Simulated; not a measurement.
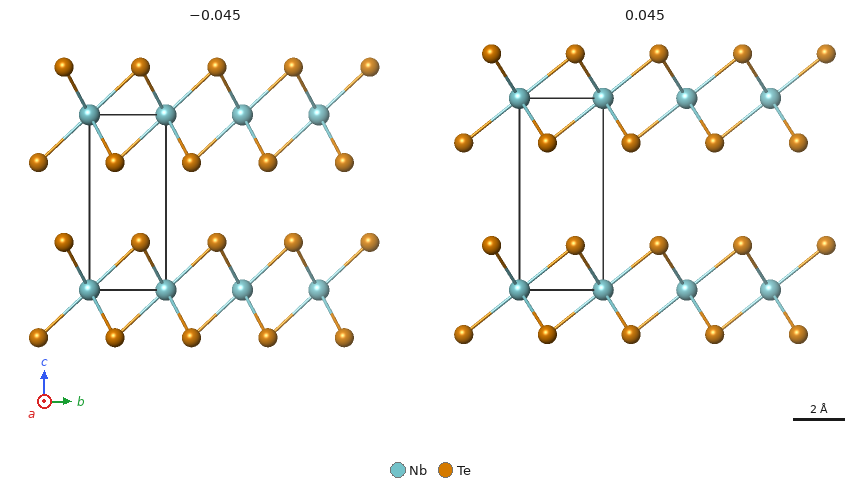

A crystal of NbTe2 (set up in P-3m1), under equal strain along all axes (cell held, atoms relaxed), with energies (extrapolated to zero smearing) counted from the relaxed crystal, which is the row at zero. The picture shows the first and the last member. Style: ball-and-stick. Shown: the cell of the calculation, repeated 1 × 3 × 1 with one cell outlined, along the a axis.

Computed with an electronic-structure code: DFT PBE, scalar-relativistic, plane waves, PAW. Settings: plane-wave cutoff 420 eV; k-point mesh 15 × 15 × 6; occupations gaussian; smearing width 0.1 eV; no spin polarisation; atoms relaxed in a fixed cell; force threshold 0.008 eV/Å.

```csv
strain,energy (meV/atom),a (Å),c (Å)
−0.045,56.92,3.518,6.981
−0.03,23.62,3.574,7.091
−0.015,5.51,3.629,7.200
0.0,0.00,3.684,7.310
0.015,?,?,?
0.03,18.24,3.795,7.529
0.045,38.57,3.850,7.639
```

**Fill in the missing row.**

A parabola through three neighbouring rows (−0.015, 0.0, 0.03) gives, with Lagrange weights, (−0.3333)(5.51) + (1.0000)(0.00) + (0.3333)(18.24) = 4.24 meV/atom. The calculation gives 4.89 meV/atom (a = 3.739 Å, c = 7.420 Å). The estimate is 0.65 meV/atom too low. From the first member to the last: Te–Te 3.518 → 3.850 Å, Nb–Te 2.782 → 2.844 Å.

The whole series:

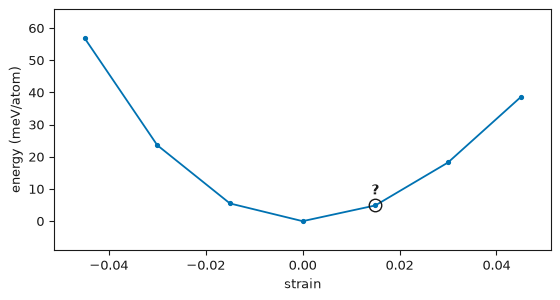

Wall-clock times with 3 atoms in the input, where recorded: PBE single point, 22 s; PBE relaxation (6 runs), 19 to 28 s each. They ran on one thread (processor not recorded). Launch command of the longest: `dft run input.yaml --threads 1 --pin off --max-ram 1331MiB --backend cpu --events-out ev --progress --plain --runs-dir out`. The times give a sense of scale, and aren't a controlled comparison. The program was a development build.
